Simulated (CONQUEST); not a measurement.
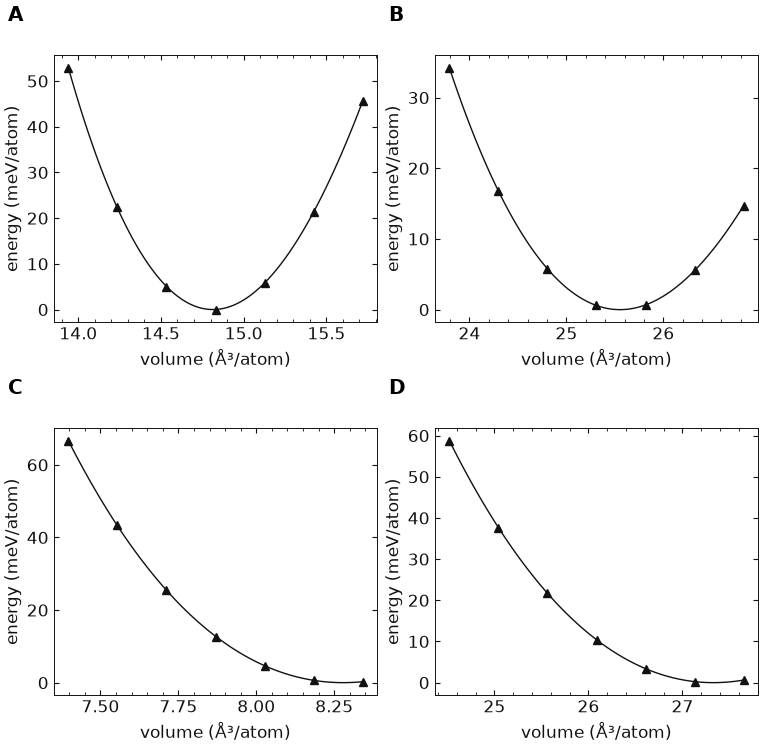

Each panel shows the energy against volume for one of these solids: GaHO₂, Pmn2_1 (No. 31); PbS, Fm-3m (No. 225); Tc, Fm-3m (No. 225); ZrSeS, P3m1 (No. 156).

Computed with CONQUEST 1.3: DFT in numerical atomic orbitals with pseudopotentials, no spin polarisation; energies at scaled volumes of the given cell, shape and fractions fixed, counted from the fit's minimum, third-order Birch-Murnaghan fit. Level: PBE.

Question: Match the panels to the solids.

Answer: A is Tc (energy from −0.02 meV/atom to 52.87 meV/atom, V0 14.81 Å³/atom, B0 294 GPa); B is ZrSeS (energy from 0.61 meV/atom to 34.24 meV/atom, V0 25.55 Å³/atom, B0 80.4 GPa); C is GaHO₂ (energy from 0.23 meV/atom to 66.68 meV/atom, V0 8.279 Å³/atom, B0 183 GPa); D is PbS (energy from 0.26 meV/atom to 58.80 meV/atom, V0 27.33 Å³/atom, B0 54.8 GPa).

For GaHO₂, limits of the calculation: the atomic fractions, and in a volume scan the shape, are frozen while scaling, which makes layered, chain and framework solids too stiff.

For PbS, limits of the calculation: spin-orbit coupling left out, heavy elements.

For ZrSeS, limits of the calculation: the atomic fractions, and in a volume scan the shape, are frozen while scaling, which makes layered, chain and framework solids too stiff.

Time and hardware: 4 timed runs behind this (PBE equation of state) took 2.8 to 34 min of wall time each, on one thread of AMD EPYC 9B45 (Zen 5) or Intel Xeon Platinum 8488C (Sapphire Rapids). The hosts were shared, so the times are rough.
